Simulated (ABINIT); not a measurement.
BaTiO$_{3}$: band-structure run (part 3 of 3)

The same run, continued: BaTiO$_{3}$ (R3m, 5 atoms in the cell); Kohn-Sham DFT of a periodic cell, TB-mBJ, JTH PAW LDA v2.0, no spin polarisation (ABINIT 10.8.3); cutoff 761.92 eV, 4×4×4 k-mesh, fermi-dirac of 0.05 eV. The structure derives from an entry of the Crystallography Open Database.

Geometry of the input (Å; fractional positions):
```
2.8274  1.6324  2.3184
-2.8274  1.6324  2.3184
0.0000  -3.2648  2.3184
Ba 0.0000  0.0000  0.0000
Ti 0.4845  0.4845  0.4845
O  0.5086  0.0175  0.5086
O  0.0175  0.5086  0.5086
O  0.5086  0.5086  0.0175
```

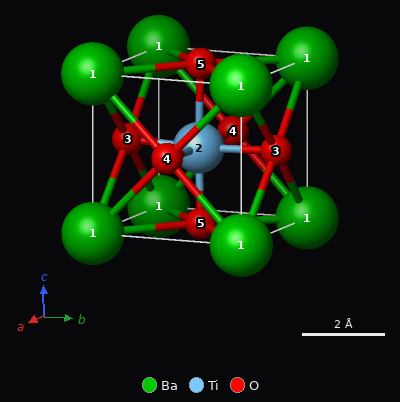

*The structure (ball-and-stick view of the cell of the calculation, seen slightly off an axis; atoms are numbered from 1 in the order of the input). An atom can appear more than once, as a periodic image.*

The program's output, continued
```
 Non-SCF case, kpt   14 (  0.50000  0.22599 -0.22599), residuals and eigenvalues=
  8.37E-12  3.59E-12  3.87E-12  5.34E-12  3.86E-12  9.52E-12  1.61E-12  8.01E-12
  3.92E-12  9.26E-12  4.14E-12  7.19E-12  5.33E-12  6.83E-13  3.52E-12  4.04E-12
  9.18E-13  4.24E-12  8.05E-12  1.31E-12  4.97E-12  7.37E-13  6.42E-12  4.48E-12
  9.22E-12  4.64E-12  8.68E-12  8.10E-12  7.10E-11  2.88E-10
 -1.9582E+00 -1.0560E+00 -1.0548E+00 -1.0546E+00 -7.3637E-01 -4.8977E-01
 -4.7479E-01 -4.7098E-01 -2.0383E-01 -1.9944E-01 -1.9116E-01  1.9913E-02
  5.0451E-02  5.8243E-02  6.2932E-02  8.4337E-02  9.5515E-02  1.3355E-01
  1.4187E-01  1.4420E-01  3.0514E-01  3.2366E-01  3.2815E-01  3.8324E-01
  4.2201E-01  4.9367E-01  4.9811E-01  5.0071E-01  5.1523E-01  5.4625E-01
 Non-SCF case, kpt   15 (  0.50000  0.27118 -0.27118), residuals and eigenvalues=
  5.85E-12  2.54E-12  9.26E-12  2.59E-12  5.98E-13  8.65E-12  9.59E-12  9.86E-12
  9.48E-12  3.20E-12  3.40E-12  4.71E-12  9.37E-12  6.67E-12  6.73E-12  4.90E-12
  2.78E-12  1.67E-12  4.98E-12  9.27E-13  2.52E-12  6.17E-13  7.07E-13  3.68E-12
  8.20E-12  8.12E-12  1.43E-11  4.54E-12  4.17E-11  3.88E-09
 -1.9582E+00 -1.0559E+00 -1.0551E+00 -1.0549E+00 -7.3570E-01 -4.8513E-01
 -4.7367E-01 -4.7134E-01 -2.0757E-01 -2.0395E-01 -1.9520E-01  1.9775E-02
  4.3849E-02  5.3834E-02  5.9651E-02  8.3416E-02  9.0409E-02  1.3804E-01
  1.4639E-01  1.5019E-01  3.1431E-01  3.2719E-01  3.3119E-01  3.9912E-01
  4.2924E-01  4.8754E-01  4.9224E-01  5.0242E-01  5.1073E-01  5.5195E-01
 Non-SCF case, kpt   16 (  0.50000  0.31638 -0.31638), residuals and eigenvalues=
  7.41E-12  9.18E-13  7.75E-13  1.65E-12  7.58E-12  5.66E-12  4.16E-12  2.51E-12
  3.18E-12  2.65E-12  2.42E-12  7.80E-12  8.95E-12  6.78E-13  8.56E-13  4.99E-12
  1.64E-12  8.42E-12  2.19E-12  9.04E-12  2.82E-12  6.41E-12  1.27E-12  1.20E-12
  3.34E-12  9.93E-12  3.76E-12  6.74E-12  1.01E-11  1.46E-09
 -1.9582E+00 -1.0559E+00 -1.0553E+00 -1.0552E+00 -7.3508E-01 -4.8053E-01
 -4.7259E-01 -4.7134E-01 -2.1106E-01 -2.0838E-01 -2.0085E-01  1.9514E-02
  3.6585E-02  4.6629E-02  6.3002E-02  8.3049E-02  8.7023E-02  1.4444E-01
  1.5066E-01  1.5504E-01  3.2239E-01  3.3124E-01  3.3446E-01  4.1343E-01
  4.3488E-01  4.7697E-01  4.8582E-01  4.8953E-01  5.2386E-01  5.5416E-01
 Non-SCF case, kpt   17 (  0.50000  0.36158 -0.36158), residuals and eigenvalues=
  4.58E-12  1.92E-12  7.21E-12  4.86E-12  9.21E-12  2.57E-12  9.91E-12  8.48E-12
  5.64E-12  1.45E-12  4.79E-12  8.62E-12  4.94E-12  7.09E-12  7.82E-12  6.93E-12
  4.63E-12  3.83E-12  3.49E-12  5.41E-12  9.87E-12  9.94E-12  8.89E-13  3.29E-12
  8.94E-12  6.48E-12  1.30E-12  3.61E-12  5.75E-10  1.08E-09
 -1.9582E+00 -1.0559E+00 -1.0555E+00 -1.0554E+00 -7.3454E-01 -4.7637E-01
 -4.7163E-01 -4.7102E-01 -2.1406E-01 -2.1233E-01 -2.0708E-01  1.8923E-02
  3.0613E-02  3.8591E-02  6.9481E-02  8.2965E-02  8.5431E-02  1.5125E-01
  1.5483E-01  1.5868E-01  3.2870E-01  3.3542E-01  3.3758E-01  4.2469E-01
  4.3821E-01  4.6893E-01  4.7547E-01  4.7912E-01  5.3650E-01  5.5530E-01
 Non-SCF case, kpt   18 (  0.50000  0.40678 -0.40678), residuals and eigenvalues=
  3.79E-12  2.09E-12  1.26E-12  1.84E-12  8.03E-13  9.06E-12  6.12E-13  9.57E-13
  5.81E-13  2.45E-12  6.27E-12  7.52E-13  7.19E-12  6.85E-12  9.16E-13  6.27E-13
  1.31E-12  6.27E-12  7.90E-12  4.75E-12  3.96E-12  8.35E-13  9.26E-13  6.47E-12
  3.75E-12  7.60E-12  7.41E-11  2.39E-11  4.56E-08  9.91E-08
 -1.9582E+00 -1.0560E+00 -1.0557E+00 -1.0556E+00 -7.3413E-01 -4.7302E-01
 -4.7088E-01 -4.7054E-01 -2.1636E-01 -2.1548E-01 -2.1268E-01  1.7818E-02
  2.6873E-02  3.1555E-02  7.6187E-02  8.3003E-02  8.4980E-02  1.5724E-01
  1.5873E-01  1.6117E-01  3.3304E-01  3.3912E-01  3.4018E-01  4.3155E-01
  4.3870E-01  4.6177E-01  4.6735E-01  4.7213E-01  5.4724E-01  5.5631E-01
 Non-SCF case, kpt   19 (  0.50000  0.45197 -0.45197), residuals and eigenvalues=
  6.80E-12  8.98E-12  2.52E-12  3.61E-12  5.09E-12  1.61E-12  4.04E-12  9.00E-12
  2.68E-12  2.16E-12  4.39E-12  2.54E-12  6.32E-13  3.88E-13  9.27E-12  7.06E-12
  6.27E-13  4.04E-12  2.58E-12  3.35E-12  9.15E-13  8.55E-12  9.42E-13  2.54E-12
  1.82E-12  7.79E-12  4.80E-12  1.68E-10  5.22E-08  8.50E-09
 -1.9582E+00 -1.0560E+00 -1.0557E+00 -1.0557E+00 -7.3387E-01 -4.7083E-01
 -4.7039E-01 -4.7013E-01 -2.1782E-01 -2.1752E-01 -2.1659E-01  1.6627E-02
  2.5201E-02  2.6663E-02  8.1160E-02  8.3116E-02  8.4935E-02  1.6137E-01
  1.6173E-01  1.6265E-01  3.3561E-01  3.4165E-01  3.4193E-01  4.3469E-01
  4.3708E-01  4.5296E-01  4.6688E-01  4.6848E-01  5.5461E-01  5.5712E-01
 Non-SCF case, kpt   20 (  0.50000  0.49717 -0.49717), residuals and eigenvalues=
  1.00E-11  3.65E-12  9.01E-12  4.81E-12  8.52E-13  1.86E-12  2.65E-12  1.24E-12
  9.51E-13  2.70E-12  5.00E-12  2.15E-12  3.52E-12  1.77E-12  5.60E-12  3.54E-12
  5.91E-12  8.89E-12  6.83E-13  1.32E-12  3.65E-12  9.78E-12  2.69E-12  8.75E-12
  8.43E-12  2.05E-12  7.11E-12  6.60E-11  3.47E-09  9.20E-10
 -1.9582E+00 -1.0561E+00 -1.0557E+00 -1.0557E+00 -7.3378E-01 -4.7025E-01
 -4.6996E-01 -4.6996E-01 -2.1827E-01 -2.1825E-01 -2.1822E-01  1.6112E-02
  2.4741E-02  2.4746E-02  8.3175E-02  8.3182E-02  8.4879E-02  1.6290E-01
  1.6290E-01  1.6331E-01  3.3652E-01  3.4259E-01  3.4259E-01  4.3589E-01
  4.3590E-01  4.4885E-01  4.6742E-01  4.6742E-01  5.5744E-01  5.5744E-01

Result for kinetic energy density :

--------------------------------------------------------------------------------
 Total kinetic energy density [Ha/Bohr^3]
)     Maximum=    2.4726E+00  at reduced coord.    0.0200    0.5000    0.5000
)     Minimum=    3.6804E-03  at reduced coord.    0.5000    0.0000    0.0000
   Integrated=    4.0233E+01
--------------------------------------------------------------------------------

--- !ResultsGS
iteration_state: {dtset: 2, }
comment   : Summary of ground state results
lattice_vectors:
- [  5.3429485,   3.0847528,   4.3811288, ]
- [ -5.3429485,   3.0847528,   4.3811288, ]
- [  0.0000000,  -6.1695056,   4.3811288, ]
lattice_lengths: [   7.56684,    7.56684,    7.56684, ]
lattice_angles: [ 89.837,  89.837,  89.837, ] # degrees, (23, 13, 12)
lattice_volume:   4.3325005E+02
convergence: {deltae:  0.000E+00, res2:  0.000E+00, residm:  9.997E-12, diffor:  0.000E+00, }
etotal    :  -1.09376833E+02
entropy   :   0.00000000E+00
fermie    :   2.17104845E-01
cartesian_stress_tensor: null
pressure_GPa: null
xred      :
- [  0.0000E+00,   0.0000E+00,   0.0000E+00, Ba]
- [  4.8450E-01,   4.8450E-01,   4.8450E-01, Ti]
- [  5.0860E-01,   1.7500E-02,   5.0860E-01,  O]
- [  1.7500E-02,   5.0860E-01,   5.0860E-01,  O]
- [  5.0860E-01,   5.0860E-01,   1.7500E-02,  O]
cartesian_forces: null
force_length_stats: {min: null, max: null, mean: null, }
...

 Integrated electronic density in atomic spheres:
 ------------------------------------------------
 Atom  Sphere_radius  Integrated_density
    1        2.31519          6.61629782
    2        2.30803         10.29695543
    3        1.41465          4.65790212
    4        1.41465          4.65790212
    5        1.41465          4.65790212

================================================================================

 ----iterations are completed or convergence reached----

 Mean square residual over all n,k,spin=   46.675E-13; max=  99.971E-13
 reduced coordinates (array xred) for    5 atoms
       0.000000000000      0.000000000000      0.000000000000
       0.484499999999      0.484499999999      0.484499999999
       0.508599999995      0.017499999993      0.508599999995
       0.017499999993      0.508599999995      0.508599999995
       0.508599999995      0.508599999995      0.017499999993

 cartesian coordinates (angstrom) at end:
    1      0.00000000000000     0.00000000000000     0.00000000000000
    2     -0.00000000000000    -0.00000000005128     3.36978494010129
    3      1.38851974045309    -0.80166224594594     2.39884174577010
    4     -1.38851974045309    -0.80166224594594     2.39884174577010
    5     -0.00000000000000     1.60332449178238     2.39884174577010
 length scales=  1.000000000000  1.000000000000  1.000000000000 bohr
              =  0.529177210544  0.529177210544  0.529177210544 angstroms
 Eigenvalues (   eV  ) for nkpt=  20  k points:
 kpt#   1, nband= 30, wtk=  1.00000, kpt=  0.0000  0.0000  0.0000 (reduced coord)
 -53.28690  -28.68686  -28.67749  -28.67749  -20.21155  -13.51087  -13.03215  -13.03215
  -5.36812   -5.36470   -5.36470    2.36297    2.36297    2.37780    3.25086    3.25086
   3.47126    3.98251    4.02891    4.02891    7.51072    7.51072    7.61187    8.81185
   8.81185   10.89031   10.89031   13.62620   13.62624   13.62853
 kpt#   2, nband= 30, wtk=  1.00000, kpt=  0.0625  0.0000  0.0000 (reduced coord)
 -53.28661  -28.68761  -28.67872  -28.67739  -20.20722  -13.51059  -13.03122  -13.02843
  -5.36237   -5.35936   -5.35390    2.28454    2.35568    2.37468    3.21170    3.21664
   3.45285    3.87304    4.01198    4.06938    7.50725    7.56198    7.62961    8.81219
   8.93770   10.95453   10.96128   13.62685   13.67255   13.70228
 kpt#   3, nband= 30, wtk=  1.00000, kpt=  0.1250  0.0000  0.0000 (reduced coord)
 -53.28652  -28.69123  -28.68093  -28.67721  -20.19490  -13.51442  -13.02873  -13.01296
  -5.34671   -5.34419   -5.32253    2.07344    2.33201    2.35264    3.11095    3.12613
   3.39652    3.70399    3.96369    4.04648    7.52025    7.69474    7.70429    8.81274
   9.24573   11.13791   11.16755   13.60105   13.80012   13.84675
 kpt#   4, nband= 30, wtk=  1.00000, kpt=  0.1875  0.0000  0.0000 (reduced coord)
 -53.28650  -28.69895  -28.68193  -28.67696  -20.17635  -13.53136  -13.02500  -12.97738
  -5.32312   -5.32125   -5.27541    1.76697    2.28916    2.31001    2.98287    3.00848
   3.31064    3.51817    3.89185    3.96069    7.54958    7.83594    7.91025    8.81373
   9.62054   11.41463   11.48977   13.56687   13.99073   14.00235
 kpt#   5, nband= 30, wtk=  1.00000, kpt=  0.2500  0.0000  0.0000 (reduced coord)
 -53.28632  -28.70897  -28.68210  -28.67664  -20.15422  -13.56443  -13.02056  -12.92032
  -5.29483   -5.29375   -5.21968    1.41958    2.22610    2.24499    2.85806    2.89076
   3.21381    3.34004    3.80841    3.84603    7.57832    8.04396    8.14467    8.81556
   9.98077   11.74684   11.89622   13.52912   14.21648   14.23760
 kpt#   6, nband= 30, wtk=  1.00000, kpt=  0.3125  0.0000  0.0000 (reduced coord)
 -53.28618  -28.71926  -28.68199  -28.67632  -20.13185  -13.60689  -13.01612  -12.85166
  -5.26603   -5.26579   -5.16378    1.08634    2.14927    2.16453    2.75422    2.78492
   3.12566    3.19596    3.72654    3.73110    7.60345    8.27270    8.37092    8.81875
  10.27979   12.08838   12.34024   13.49139   14.44464   14.46909
 kpt#   7, nband= 30, wtk=  1.00000, kpt=  0.3750  0.0000  0.0000 (reduced coord)
 -53.28610  -28.72801  -28.68183  -28.67607  -20.11269  -13.64756  -13.01237  -12.78698
  -5.24172   -5.24118   -5.11622    0.81373    2.07478    2.08643    2.67753    2.69407
   3.05983    3.10306    3.63493    3.65816    7.62371    8.47506    8.55527    8.82471
  10.49640   12.38809   12.75602   13.45936   14.64068   14.66714
 kpt#   8, nband= 30, wtk=  1.00000, kpt=  0.4375  0.0000  0.0000 (reduced coord)
 -53.28594  -28.73384  -28.68170  -28.67589  -20.09976  -13.67636  -13.00985  -12.74116
  -5.22544   -5.22434   -5.08430    0.63612    2.02126    2.03051    2.62920    2.62985
   3.02102    3.05741    3.57088    3.61317    7.63716    8.61354    8.66995    8.83559
  10.62516   12.59505   13.06021   13.43801   14.77299   14.79930
 kpt#   9, nband= 30, wtk=  1.00000, kpt=  0.5000  0.0000  0.0000 (reduced coord)
 -53.28572  -28.73587  -28.68163  -28.67580  -20.09518  -13.68670  -13.00894  -12.72462
  -5.21964   -5.21836   -5.07304    0.57464    2.00192    2.01044    2.60553    2.61360
   3.00852    3.04452    3.54838    3.59751    7.64196    8.66280    8.70589    8.84379
  10.66761   12.66927   13.17309   13.43063   14.81978   14.84572
 kpt#  10, nband= 30, wtk=  1.00000, kpt=  0.5000  0.0452 -0.0452 (reduced coord)
 -53.28568  -28.73578  -28.68269  -28.67684  -20.09237  -13.67034  -13.00483  -12.73101
  -5.23660   -5.20519   -5.08914    0.57136    1.95763    2.02785    2.42528    2.57403
   3.09206    3.17439    3.38410    3.69424    7.64915    8.64198    8.75951    8.92279
  10.71561   12.70683   13.22479   13.50300   14.72023   14.84760
 kpt#  11, nband= 30, wtk=  1.00000, kpt=  0.5000  0.0904 -0.0904 (reduced coord)
 -53.28567  -28.73551  -28.68577  -28.67993  -20.08423  -13.62235  -12.99273  -12.74846
  -5.28329   -5.17545   -5.13642    0.56307    1.86974    2.01377    2.15662    2.47817
   3.11800    3.30000    3.40078    3.71353    7.70355    8.64765    8.78666    9.18961
  10.84908   12.81925   13.30814   13.75854   14.52550   14.76151
 kpt#  12, nband= 30, wtk=  1.00000, kpt=  0.5000  0.1356 -0.1356 (reduced coord)
 -53.28554  -28.73509  -28.69060  -28.68478  -20.07153  -13.54560  -12.97352  -12.77238
  -5.35552   -5.21246   -5.14782    0.55346    1.71131    1.92263    1.96284    2.40022
   2.92453    3.50560    3.57603    3.66335    7.84174    8.67805    8.81477    9.56251
  11.04195   13.00324   13.37726   14.14569   14.26978   14.58744
 kpt#  13, nband= 30, wtk=  1.00000, kpt=  0.5000  0.1808 -0.1808 (reduced coord)
 -53.28536  -28.73458  -28.69677  -28.69099  -20.05549  -13.44504  -12.94856  -12.79676
  -5.44607   -5.31155   -5.14931    0.54609    1.52574    1.75122    1.84592    2.33941
   2.75664    3.60086    3.70850    3.75034    8.05377    8.73119    8.86197    9.98645
  11.26297   13.25146   13.42885   13.95233   14.32712   14.56816
 kpt#  14, nband= 30, wtk=  1.00000, kpt=  0.5000  0.2260 -0.2260 (reduced coord)
 -53.28519  -28.73404  -28.70372  -28.69809  -20.03760  -13.32739  -12.91974  -12.81591
  -5.54651   -5.42695   -5.20171    0.54185    1.37283    1.58487    1.71247    2.29492
   2.59909    3.63410    3.86050    3.92380    8.30337    8.80723    8.92939   10.42857
  11.48356   13.43357   13.55421   13.62506   14.02005   14.86410
 kpt#  15, nband= 30, wtk=  1.00000, kpt=  0.5000  0.2712 -0.2712 (reduced coord)
 -53.28493  -28.73359  -28.71084  -28.70547  -20.01942  -13.20109  -12.88930  -12.82593
  -5.64824   -5.54981   -5.31159    0.53812    1.19320    1.46490    1.62320    2.26985
   2.46017    3.75636    3.98359    4.08686    8.55275    8.90338    9.01203   10.86051
  11.68034   13.26666   13.39460   13.67165   13.89780   15.01930
 kpt#  16, nband= 30, wtk=  1.00000, kpt=  0.5000  0.3164 -0.3164 (reduced coord)
 -53.28463  -28.73336  -28.71746  -28.71252  -20.00241  -13.07595  -12.85973  -12.82569
  -5.74329   -5.67018   -5.46544    0.53100    0.99552    1.26885    1.71437    2.25988
   2.36801    3.93038    4.09964    4.21883    8.77264    9.01349    9.10108   11.24991
  11.83360   12.97904   13.21973   13.32078   14.25485   15.07958
 kpt#  17, nband= 30, wtk=  1.00000, kpt=  0.5000  0.3616 -0.3616 (reduced coord)
 -53.28438  -28.73361  -28.72280  -28.71874  -19.98787  -12.96258  -12.83360  -12.81701
  -5.82483   -5.77790   -5.63491    0.51491    0.83302    1.05011    1.89067    2.25761
   2.32471    4.11578    4.21308    4.31778    8.94425    9.12737    9.18606   11.55637
  11.92417   12.76020   12.93822   13.03743   14.59889   15.11051
 kpt#  18, nband= 30, wtk=  1.00000, kpt=  0.5000  0.4068 -0.4068 (reduced coord)
 -53.28434  -28.73461  -28.72618  -28.72366  -19.97677  -12.87145  -12.81332  -12.80410
  -5.88746   -5.86351   -5.78723    0.48484    0.73126    0.85867    2.07315    2.25862
   2.31243    4.27868    4.31918    4.38568    9.06259    9.22801    9.25676   11.74305
  11.93761   12.56537   12.71726   12.84723   14.89121   15.13806
 kpt#  19, nband= 30, wtk=  1.00000, kpt=  0.5000  0.4520 -0.4520 (reduced coord)
 -53.28423  -28.73598  -28.72762  -28.72679  -19.96974  -12.81180  -12.79996  -12.79289
  -5.92726   -5.91898   -5.89378    0.45246    0.68575    0.72555    2.20848    2.26170
   2.31121    4.39123    4.40089    4.42606    9.13237    9.29668    9.30452   11.82853
  11.89368   12.32554   12.70450   12.74797   15.09174   15.15990
 kpt#  20, nband= 30, wtk=  1.00000, kpt=  0.5000  0.4972 -0.4972 (reduced coord)
 -53.28440  -28.73666  -28.72800  -28.72800  -19.96719  -12.79612  -12.78832  -12.78827
  -5.93938   -5.93893   -5.93806    0.43843    0.67322    0.67337    2.26330    2.26350
   2.30969    4.43272    4.43277    4.44383    9.15708    9.32232    9.32234   11.86127
  11.86154   12.21393   12.71909   12.71925   15.16860   15.16884

== END DATASET(S) ==============================================================
================================================================================

 -outvars: echo values of variables after computation  --------
            acell      1.0000000000E+00  1.0000000000E+00  1.0000000000E+00 Bohr
           etotal1    -1.0937683315E+02
            fcart1     9.9999999999E+99  9.9999999999E+99  9.9999999999E+99
                       9.9999999999E+99  9.9999999999E+99  9.9999999999E+99
                       9.9999999999E+99  9.9999999999E+99  9.9999999999E+99
                       9.9999999999E+99  9.9999999999E+99  9.9999999999E+99
                       9.9999999999E+99  9.9999999999E+99  9.9999999999E+99
            rprim      5.3429485438E+00  3.0847527799E+00  4.3811287513E+00
                      -5.3429485438E+00  3.0847527799E+00  4.3811287513E+00
                       0.0000000000E+00 -6.1695055600E+00  4.3811287513E+00
           strten1     9.9999999999E+99  9.9999999999E+99  9.9999999999E+99
                       9.9999999999E+99  9.9999999999E+99  9.9999999999E+99
           xangst      0.0000000000E+00  0.0000000000E+00  0.0000000000E+00
                      -2.5932716577E-17 -5.1277330085E-11  3.3697849401E+00
                       1.3885197405E+00 -8.0166224595E-01  2.3988417458E+00
                      -1.3885197405E+00 -8.0166224595E-01  2.3988417458E+00
                      -2.9764253078E-17  1.6033244918E+00  2.3988417458E+00
             xred      0.0000000000E+00  0.0000000000E+00  0.0000000000E+00
                       4.8450000000E-01  4.8450000000E-01  4.8450000000E-01
                       5.0860000000E-01  1.7499999993E-02  5.0860000000E-01
                       1.7499999993E-02  5.0860000000E-01  5.0860000000E-01
                       5.0860000000E-01  5.0860000000E-01  1.7499999993E-02
 Calculation completed.
```

The command was `abinit run.abi > log 2>&1`.
